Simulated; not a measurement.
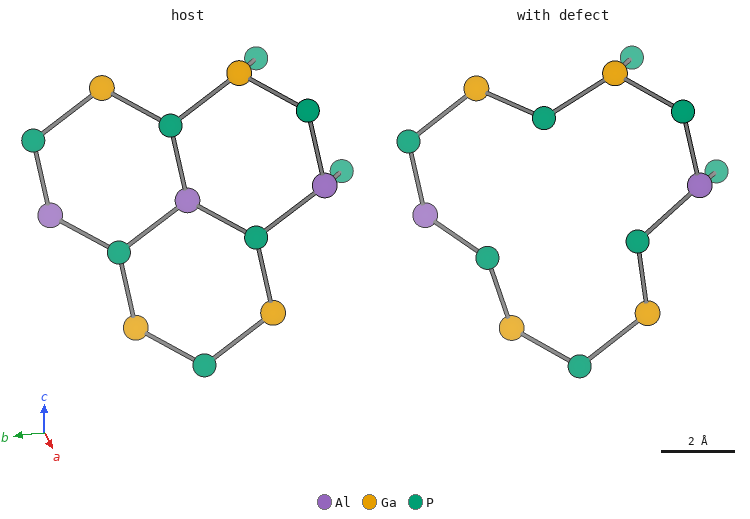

Left: perfect AlGaP₂. Right: the same region with one point defect, after relaxing the atoms in a supercell of 16 sites. A ball-and-stick model of the atoms within 5.4 Å of one point, in a slice 4.2 Å thick across the line of sight, seen from a free direction.

The calculation used DFT PBE, scalar-relativistic, plane waves, PAW. Set-up: plane-wave cutoff 420 eV; k-point mesh 1 × 1 × 1; occupations gaussian; smearing width 0.01 eV; collinear spin. The cell is small and the k-mesh coarse, so the numbers are rough. The axes drawn are those of the host's conventional cell.

Which defect is it?

Answer. An aluminium atom is taken out (a vacancy).

The charge state of the cell is 0.

How does the lattice respond?

Answer. Around the empty Al site the host had 4 P at 2.38 Å; after relaxation the nearest atoms are 4 P at 2.61 Å. Of the host's atoms, a phosphorus atom moves furthest from its site, by 0.23 Å. The cell's net moment is 3.00 μB. Relaxing the atoms from the host's sites lowers the energy by 0.39 eV. At a tolerance of 0.02 Å the relaxed supercell has space group I-4m2.

Wall time of the runs, where recorded: PBE single point (16 atoms), 0.91 s on 4 threads of Arm Neoverse V1; PBE relaxation (15 atoms), 22 s on 4 threads of Intel Xeon at 2.5 GHz (Skylake/Cascade Lake). This isn't a like-for-like benchmark. The machines were shared, and the program was a development build.
